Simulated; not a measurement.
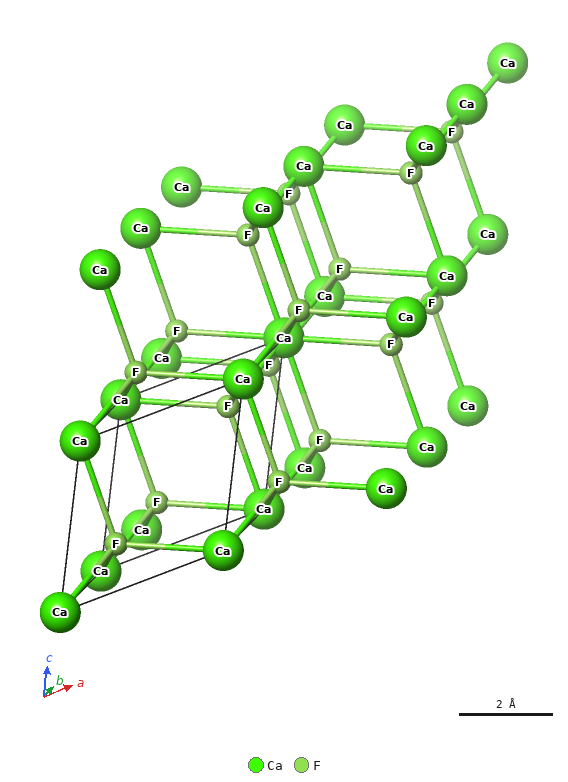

**Figure 1.** The structure (ball-and-stick view of the cell of the calculation, repeated 2 × 2 × 2, seen slightly off an axis). An atom can appear more than once, as a periodic image. Near neighbours in the periodic cell (some may lie outside the picture): Ca has 8 F at 2.34 to 2.37 Å; F has 4 Ca at 2.34 to 2.37 Å.

CaF2: field-gradient calculation

CaF2 (R-3m, 3 atoms in the cell), computed with DFT, LDA, PAW with the program's default frozen-core files, scalar-relativistic, no spin polarisation.

The structure derives from an entry of the Crystallography Open Database. It belongs to a series of runs on one base structure; here: equal xy, yz and zx shear strains of -1 %, PAW files.

Output:
```
Engine: dft, aarch64-unknown-linux-gnu
Pseudopotentials: kind: paw
Pseudopotential: Ca, paw, valence charge 10, recommended cutoff 420 eV (normal), Ca.paw
Pseudopotential: F, paw, valence charge 7, recommended cutoff 420 eV (normal), F.paw
Functional definition: SPW92
  exchange = slater_x
  correlation = pw_c
Crystal: 3 atoms, lattice volume = 40.746 Å³
Basis set: ecut = 420 eV, 815 PW (Γ)
Bands: 16, of which v1, the nominal top of the filled ones, is band 12 counted from 1 (11 counted from 0)
Symmetry: 12 space group operations
Space group: R-3m (ITA 166), of the structure as read, at distance tolerance 3.4e-5 Å
k-points: 116 of 1000
Non-local potential: Ca, projectors of the file, l = 0: 3, l = 1: 2, l = 2: 2
Non-local potential: F, projectors of the file, l = 0: 2, l = 1: 2, l = 2: 1
PAW form: soft (Blöchl's): semilocal exchange-correlation on the pseudo side does not see the compensation charge
PAW frozen core: Ca, regenerated for the run's functional, and the local potential with it (the file was generated under x = pbe(κ = 0.804, μ = 0.2195149727645171), c = pbe(β = 0.06672455060314922))
PAW frozen core: F, regenerated for the run's functional, and the local potential with it (the file was generated under x = pbe(κ = 0.804, μ = 0.2195149727645171), c = pbe(β = 0.06672455060314922))
PAW one-centre angular grid: Ca, 110 points (default); XC on 64 Gauss nodes
PAW one-centre angular grid: F, 110 points (default); XC on 64 Gauss nodes
Initial density: superposition of atomic densities (neutral atoms: chi_scale 0, normalization atom), corrected by the library's trained network
Initial wavefunctions: pseudopotential atomic-orbital guess
Functional: x = slater, c = lda
SCF iter   1: F=—  HF=-3366.624473 eV  |F-HF|=—  |Δ(HF+E_count)|=         —  Δρ=1.95e-2  dr2=1.11e-1  ethr=1.77e-3  ⟨swp⟩=6.6  Hψ=11496  notcnv=0
preconditioner: auto → none  [insulator: Δε(μ)=6.638 eV  Ē_g=17.979 eV  σ=0.030 eV  W_gap=1.00  n_scr=14 (ndim 8)  ℏωp=27.3 eV  f_vac=0.118  D(μ)=0.00/eV (n_scr^D=0)  ε∞_Penn≈3.3]
SCF iter   2: F=—  HF=-3366.597776 eV  |F-HF|=—  |Δ(HF+E_count)|=   2.67e-2  Δρ=1.09e-2  dr2=2.34e-2  ethr=4.64e-4  ⟨swp⟩=2.0  Hψ=4433  notcnv=0
SCF iter   3: F=—  HF=-3366.590373 eV  |F-HF|=—  |Δ(HF+E_count)|=   7.40e-3  Δρ=1.97e-3  dr2=7.91e-4  ethr=9.76e-5  ⟨swp⟩=2.0  Hψ=3096  notcnv=0
SCF iter   4: F=—  HF=-3366.590122 eV  |F-HF|=—  |Δ(HF+E_count)|=   2.51e-4  Δρ=4.42e-4  dr2=2.18e-5  ethr=3.29e-6  ⟨swp⟩=2.0  Hψ=3076  notcnv=0
SCF iter   5: F=—  HF=-3366.590114 eV  |F-HF|=—  |Δ(HF+E_count)|=   8.28e-6  Δρ=3.19e-5  dr2=1.49e-7  ethr=9.09e-8  ⟨swp⟩=2.0  Hψ=2558  notcnv=0
SCF iter   6: F=-3366.590114 eV  HF=-3366.590114 eV  |F-HF|=3.11e-9  |Δ(HF+E_count)|=   9.72e-9  Δρ=3.50e-6  dr2=3.59e-9  ethr=4.17e-10  ⟨swp⟩=8.5  Hψ=12299  notcnv=0
SCF 1 converged in 6 iterations: F = -3366.590114 eV  dr2 = 3.59e-9
  greatest PAW one-centre occupation: 0.996 electrons in one spin orbital (limit 2), on the Ca atom at site 0 (counted from 0), in its partial waves of l = 0
```

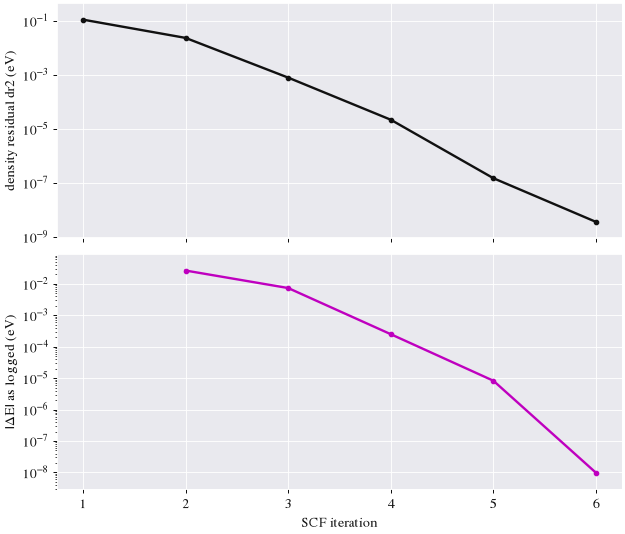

**Figure 2.** Convergence of the self-consistent field: density residual dr2 and size of the energy change against the SCF iteration. The residual falls at every step.

```
SCF converged after 6 iterations
Free energy (F): -3366.590114 eV
Harris-Foulkes:  -3366.590114 eV  (|F-HF|=3.11e-9)
Internal energy: -3366.590114 eV  (E = F + TS)
E sigma→0 (E₀):  -3366.590114 eV
Fermi energy:    6.388793 eV
--- Per-component energies (eV) ---
  E_band       = -193.143792
  E_kinetic    = 688.893275
  E_local      = -1787.610799  (includes V_loc(G=0)·N_el)
  E_nonlocal   = 218.032419
  E_hartree    = 630.619384
  E_xc         = -292.600684
  E_vxc        = -373.774639  (∫ρ·V_xc dr)
  E_paw        = -1191.221612  (= ΣΔE_a)
  E_vpaw       = -199.924951  (= ΣTr[D̂ρ^β])
  E_aug_tail   = 0.004016  (compensation charges beyond the density's cutoff)
  E_ewald      = -1633.215783
  E_core_change = 0.509669  (= ΣΔE_core)
  E_smearing   = -0.000000  (= −TS)
  E_closure    = 0.000000  (closes the sum)
  Σ components = -3366.590114   (vs F -3366.590114, Δ=0.00e0)
--- Forces (eV/Å), atoms counted from 1 ---
  atom   1  Ca     0.00000000     0.00000000    -0.00000000
  atom   2  F      0.01804205     0.01804205     0.01804205
  atom   3  F     -0.01804205    -0.01804205    -0.01804205
  max |Σ_I F_I| component: 6.94e-18 eV/Å
--- Stress (GPa, compression-positive) ---
       -6.441825       0.353283       0.353283
        0.353283      -6.441825       0.353283
        0.353283       0.353283      -6.441825
  P = ⅓ Tr σ = -6.4418 GPa (-64.418 kbar)
--- PAW observables at the nuclei: V_zz in 10²¹ V/m², potentials from the cell's mean, atoms counted from 1 ---
  atom   1  Ca V_zz =    -0.441410   η = 0.0000   by run symmetry: allowed
            electrostatic potential = -2213.887618 V   contact ρ = 40966.819178 e/Å³
  atom   2  F  V_zz =    -0.045740   η = 0.0000   by run symmetry: allowed
            electrostatic potential = -737.096574 V   contact ρ = 3084.220094 e/Å³
  atom   3  F  V_zz =    -0.045740   η = 0.0000   by run symmetry: allowed
            electrostatic potential = -737.096574 V   contact ρ = 3084.220094 e/Å³
--- Band table (eV; the first three rows and the last of 116) ---
  k-point 0: bands = ["-32.6285", "-16.6553", "-15.8429", "-13.8160", "-13.8160", "-13.8122", "0.7213", "0.7213", "0.7396", "2.6202", "2.6326", "2.6326", "9.8121", "11.9349", "11.9349", "14.0498"]
  k-point 1: bands = ["-32.6251", "-16.6854", "-15.8703", "-13.8200", "-13.8175", "-13.7653", "0.7683", "0.7827", "0.8095", "2.5058", "2.5749", "2.5841", "10.0771", "11.9527", "11.9600", "13.9525"]
  k-point 2: bands = ["-32.6163", "-16.7487", "-15.9590", "-13.8305", "-13.8296", "-13.6311", "0.8967", "0.9093", "1.0277", "2.2127", "2.4493", "2.4538", "10.7426", "11.9994", "12.0247", "13.7361"]
  k-point 115: bands = ["-32.5899", "-16.8307", "-16.2942", "-13.8644", "-13.8644", "-13.2522", "1.3427", "1.3427", "1.5511", "1.6288", "2.0300", "2.0300", "12.1630", "12.1630", "12.5642", "13.2277"]
```

File rho_z.tsv:
```
# z_ang	rho[e/angstrom^3]
# format = dft-planar-average/11
# lattice	-0.027312500	2.717593750	2.717593750
# lattice	2.717593750	-0.027312500	2.717593750
# lattice	2.717593750	2.717593750	-0.027312500
# sites	3
# site	20	0.000000000	0.000000000	0.000000000
# site	9	1.351968750	1.351968750	1.351968750
# site	9	4.055906250	4.055906250	4.055906250
0.000000	7.652304e-1
0.142346	7.575400e-1
0.284693	7.418895e-1
0.427039	7.377275e-1
0.569386	7.597043e-1
0.711732	7.968304e-1
0.854079	8.148968e-1
0.996425	7.793723e-1
1.138772	6.782735e-1
1.281118	5.307822e-1
1.423465	3.775913e-1
1.565811	2.573738e-1
1.708158	1.846565e-1
1.850504	1.525080e-1
1.992851	1.525080e-1
2.135197	1.846565e-1
2.277544	2.573738e-1
2.419890	3.775913e-1
2.562237	5.307822e-1
2.704583	6.782735e-1
2.846930	7.793723e-1
2.989276	8.148968e-1
3.131623	7.968304e-1
3.273969	7.597043e-1
3.416316	7.377275e-1
3.558662	7.418895e-1
3.701009	7.575400e-1
```

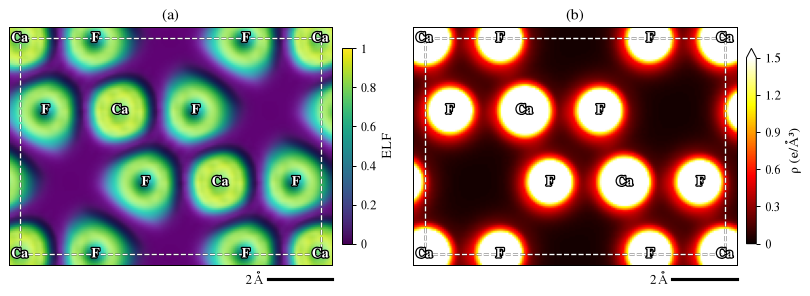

**Figure 3.** (a) ELF; (b) valence charge density (pseudo) on the (110) plane of the conventional cell. Atoms in the plane: Ca and F. Ca–F (2.34 Å): ρ is about 0.24 e/Å³ halfway; the ELF peaks at about 0.80 in the valence shell of F, 0.6 Å from its nucleus, and drops to about 0.05 between the two atoms (two separate closed shells). Away from the nuclei the density in this plane falls to 0.007 e/Å³ at its lowest. The strong features right at Ca lie inside the PAW spheres (semicore, d or f shells) and say nothing about bonding. The fields are those of the smooth PAW valence density.

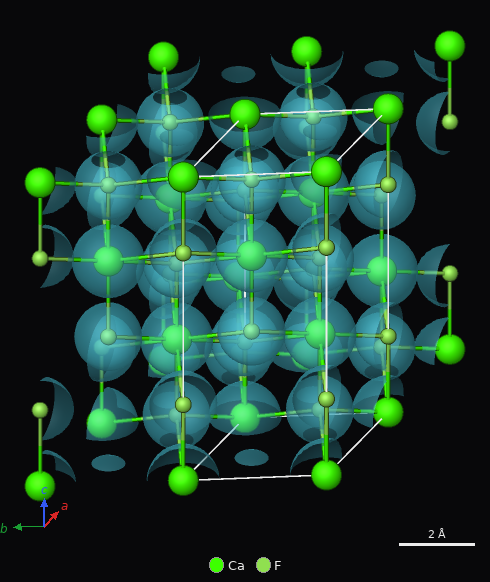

**Figure 4.** Isosurface of the valence charge density (pseudo) at 0.4 e/Å³ (cyan), seen at an oblique angle. Sticks mark near contacts. The outline is the cell set on symmetry axes. At this value the density breaks into separate islands; it holds about 85 % of the electrons treated as valence (semicore included). It is pinched off along the Ca–F (2.34 Å) contacts. On the grid the lowest density along these lines, outside the cores, is 0.24 e/Å³ (Ca–F, 2.34 Å).

The run was set up as follows.

The input:
```yaml
crystal:
  lattice:
    - [-0.0273125, 2.71759375, 2.71759375]
    - [2.71759375, -0.0273125, 2.71759375]
    - [2.71759375, 2.71759375, -0.0273125]
  atoms:
    - { symbol: Ca, position: [0.0, 0.0, 0.0] }
    - { symbol: F, position: [0.25, 0.25, 0.25] }
    - { symbol: F, position: [0.75, 0.75, 0.75] }
kpoints:
  mp_grid: { grid: [10, 10, 10] }
scf:
  occupations: { method: fermi_dirac, width: 0.03 }
hamiltonian:
  xc: lda
  pseudopotentials: { kind: paw }
output:
  forces: true
  stress: true
  eigenvalues: true
  efg: { contact_densities: true }
  write_density: true
  write_potential: true
  elf: true
  volumetric_format: npy
```

Command:
```bash
dft run input.yaml --threads 1 --pin off --max-ram 4096MiB --backend cpu --events-out ev --progress --plain --runs-dir out
```

Results in brief:

| quantity | value |
| --- | --- |
| outcome | converged |
| space group (tolerance 0.01 Å) | R-3m (166) |
| electrons treated | 24 |
| free energy | −3366.5901 eV |
| Fermi energy | 6.389 eV |
| gap on the k-point mesh | 6.92 eV |
| pressure | −6.44 GPa |
| field gradient V_zz (10²¹ V/m²) | Ca −0.44, F −0.0457, F −0.0457 |
| largest force (length of the vector) | 0.031 eV/Å |
| hardware | 1 thread of Arm Neoverse V2, 24 GiB of memory available, shared host |
| wall time | 4.9 s |
| peak memory | 0.35 GiB |

The cell is under a tension of 6.4 GPa at this level, so it is not at its volume of zero pressure.
